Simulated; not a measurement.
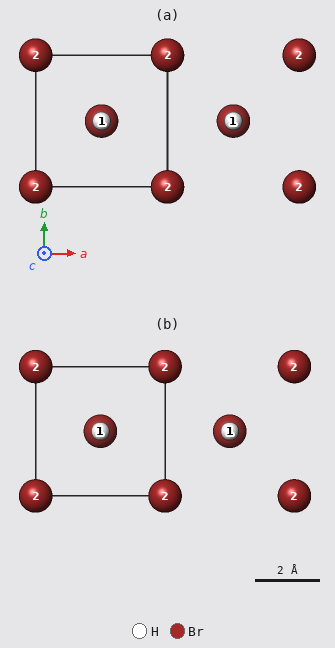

The structure of a crystal of HBr (set up in I4/mmm) before (top) and after (bottom) a relaxation, at one scale.

A ball-and-stick model of the conventional cell (2 times the calculation's cell), repeated 2 × 1 × 1 with one cell outlined, seen along the c axis. Lengths and directions refer to the drawn axes.

Case: relaxed again at 8 GPa on a finer mesh.

Method: DFT LDA, scalar-relativistic, plane waves, PAW.

Input file:
```yaml
crystal:
  lattice:
    - [0.0, 2.9535592279, 2.9535590609]
    - [1.6474303536, 0.0, 2.9535590609]
    - [1.6474303536, 2.9535592279, 0.0]
  atoms:
    - { symbol: H, position: [0.0, 0.0, 0.0] }
    - { symbol: Br, position: [0.5, 0.5, 0.5] }
basis:
  ecutwfc: 420
kpoints:
  mp_grid: { grid: [16, 16, 16] }
hamiltonian:
  xc: lda
scf:
  occupations: { method: fermi_dirac, width: 0.15 }
output:
  forces: true
  stress: true
  eigenvalues: true
relax:
  adjacent_minimum: "off"
  f_tol: 0.001
  max_steps: 60
  cell: { stress_tol: 0.02, p_target: 8.0 }
```

Launched with:
```bash
dft run input.yaml --threads 1 --pin off --max-ram 3072MiB --backend cpu --events-out ev --progress --plain --runs-dir out
```

**Summarise the run.**

Over 3 accepted moves (5 points after the start) the energy rises by 17.1 meV per atom. With the target pressure of 8 GPa, the enthalpy E + pV changes by −2.4 meV per atom. All forces vanish by symmetry, so only the cell relaxes. Pressure: 7.77 GPa at the start and 8.00 GPa at the end. The line search rejected the trial step at point 2 of the run, counted from 0. At 1 point the geometry stayed and the basis and grid were re-selected for the new cell (energy shift of 0.2 meV per atom at most each time). The atoms keep their places relative to the cell (all moves are under 0.005 Å). Cell: a = b 4.177 → 4.100 Å (−1.8 %), c 3.295 → 3.326 Å (+1.0 %). Volume −2.7 %. Near-neighbour distances that change, for instance: H1–Br2 1.647 → 1.663 Å. The space group stays I4/mmm (No. 139). Cost: 28 s on 1 thread of Arm Neoverse V2, on a shared host, peak memory 0.37 GiB.
